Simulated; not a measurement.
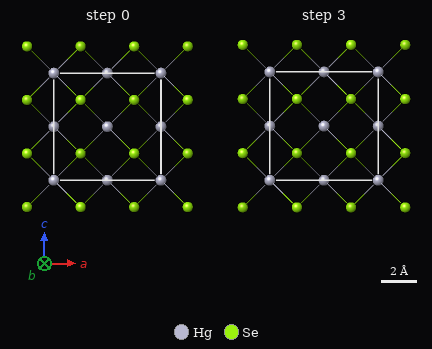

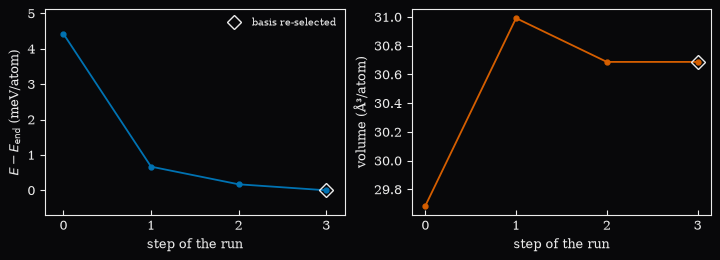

First and last geometry of a relaxation of a crystal of HgSe (set up in F-43m), with the history of the run. The picture is a ball-and-stick view of the conventional cell (4 times the calculation's cell), seen along the b axis. Lengths and directions refer to the drawn axes.

Level of theory: DFT PBE, scalar-relativistic, plane waves, PAW. Set-up: plane-wave cutoff 420 eV; k-point mesh 16 × 16 × 16; occupations gaussian; smearing width 0.1 eV; no spin polarisation; cell and atoms relaxed; force threshold 0.01 eV/Å; at most 80 steps.

**Read the history and describe the run.**

It converged. The energy falls by 4.4 meV per atom in 2 accepted moves (3 points after the start). All forces vanish by symmetry, so only the cell relaxes. The pressure goes from 1.50 to −0.03 GPa. At 1 point the geometry stayed and the basis and grid were re-selected for the new cell (energy shift of 0.2 meV per atom at most each time). No atom moves by more than 0.005 Å relative to the cell. Cell: a = b = c 6.193 → 6.262 Å (+1.1 %). Volume +3.4 %. Some distances before and after: Hg–Se 2.681 → 2.711 Å. The space group stays F-43m (No. 216).

| step | E − E(0), meV/atom | pressure, GPa | volume, Å³/atom | note |
| --- | --- | --- | --- | --- |
| 0 | 0.00 | 1.50 | 29.685 |  |
| 1 | -3.76 | -0.44 | 30.992 |  |
| 2 | -4.25 | -0.03 | 30.688 |  |
| 3 | -4.42 | -0.03 | 30.688 | same geometry, new basis |

Run time: the PBE cell relaxation behind this (2 atoms in its input) took 2.1 min of wall time on one thread of Intel Xeon Platinum 8375C (Ice Lake), with a peak memory of 0.63 GiB. The command was `dft run input.yaml --threads 1 --pin off --max-ram 2048MiB --backend cpu --events-out ev --progress --plain --runs-dir out`. The host was shared, so the time is rough. The program was a development build.
